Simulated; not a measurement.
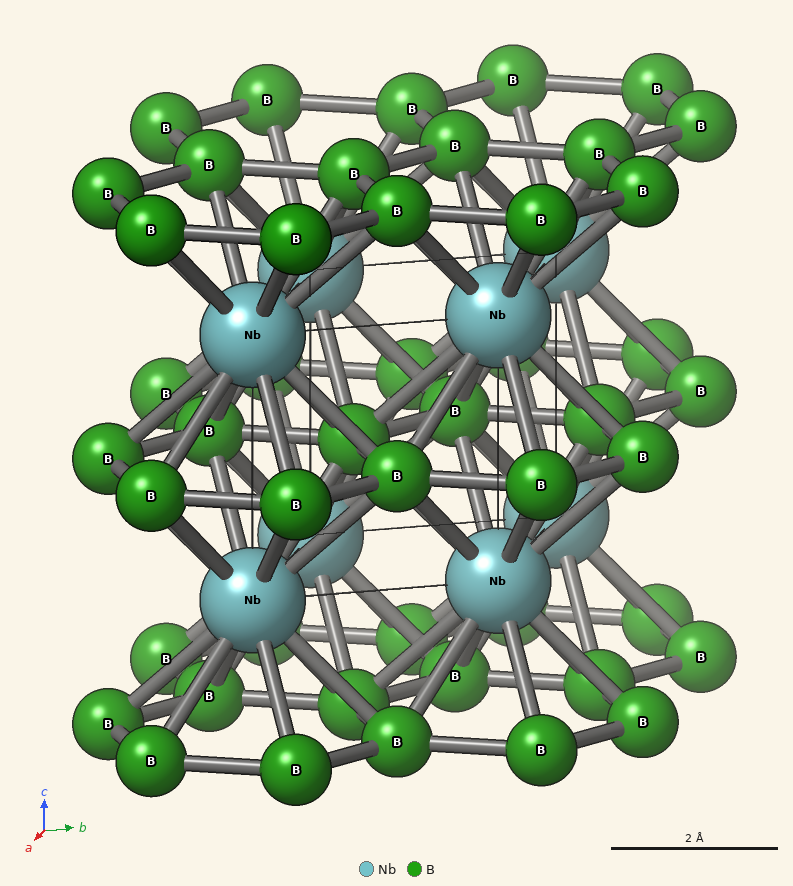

The figure gives a ball-and-stick picture of the atoms, viewed slightly off an axis. The wireframe shows the simulation cell. A few atoms beyond the faces are included.

Input file:
```yaml
crystal:
  lattice:
    - [3.1088291082, 0.0, 0.0]
    - [-1.5544145541, 2.6923249837, 0.0]
    - [0.0, 0.0, 3.3273464175]
  atoms:
    - { symbol: Nb, position: [0.0, 0.0, 0.0] }
    - { symbol: B, position: [0.3333333333, 0.6666666667, 0.5] }
    - { symbol: B, position: [0.6666666667, 0.3333333333, 0.5] }
basis:
  ecutwfc: 500
kpoints:
  mp_grid: { grid: [18, 18, 14] }
  band_path:
    path:
      - [[0.0, 0.0, 0.0], [0.5, 0.0, 0.0], [0.33333333, 0.33333333, 0.0], [0.0, 0.0, 0.0], [0.0, 0.0, 0.5], [0.5, 0.0, 0.5], [0.33333333, 0.33333333, 0.5], [0.0, 0.0, 0.5]]
      - [[0.5, 0.0, 0.5], [0.5, 0.0, 0.0]]
      - [[0.33333333, 0.33333333, 0.5], [0.33333333, 0.33333333, 0.0]]
    npoints: 14
hamiltonian:
  xc: r2scan
scf:
  occupations: { method: gaussian, width: 0.1 }
  n_extra_bands: 7
output:
  forces: true
  stress: true
  eigenvalues: true
  populations: true
  dos: { projected: true, de: 0.02, nscf_kmesh: { grid: [22, 22, 17] } }
  bader: true
  write_density: true
  write_potential: true
  elf: true
  volumetric_format: npy
```
Run as:
```sh
dft run input.yaml --threads 1 --pin off --max-ram 2560MiB --backend cpu --events-out ev --progress --plain --runs-dir out
```

Theory: DFT r2SCAN, scalar-relativistic, plane waves, PAW. Numerical settings: a cutoff energy of 500 eV, k-grid 18×18×14, Gaussian smearing of 0.1 eV, no spin polarisation.

What net charge does each kind of atom have (Bader)?

Nb +1.41 e; B -0.71 e.

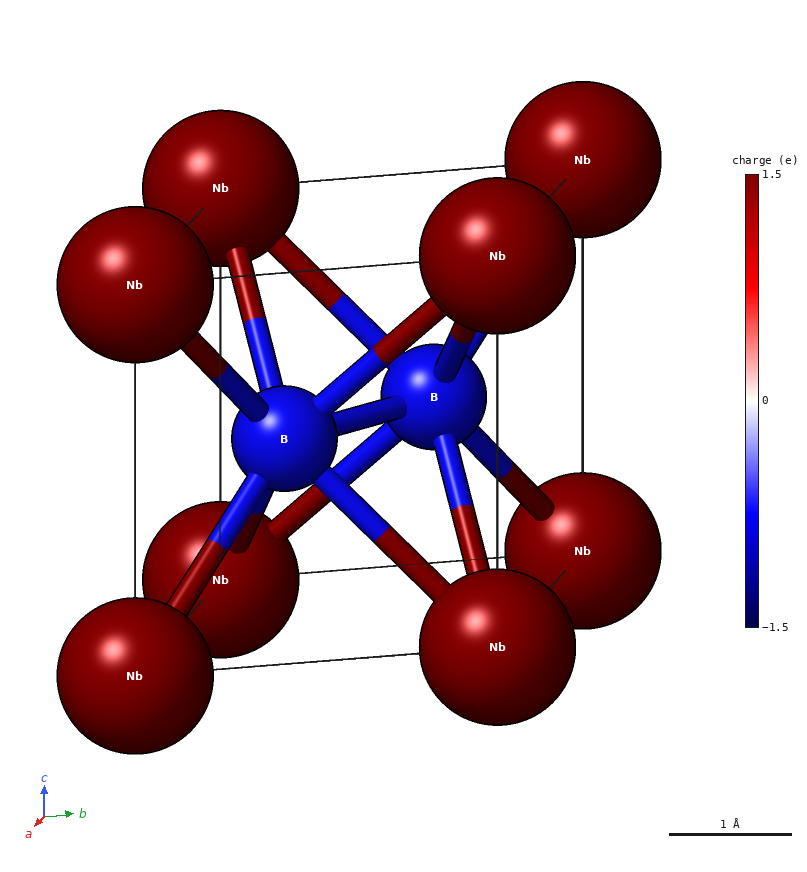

The atoms coloured by those charges.

It derives from a structure as deposited in the Crystallography Open Database. Earlier steps of the study may have refined or changed the cell and positions. It was run through an electronic-structure code as a DFT input.

The r2SCAN single point behind this (3 atoms in its input) took 27 s (wall time) on one thread of Intel Xeon 6975P-C (Granite Rapids), with a peak memory of 0.52 GiB. The host was shared with other jobs. The program was a development build.
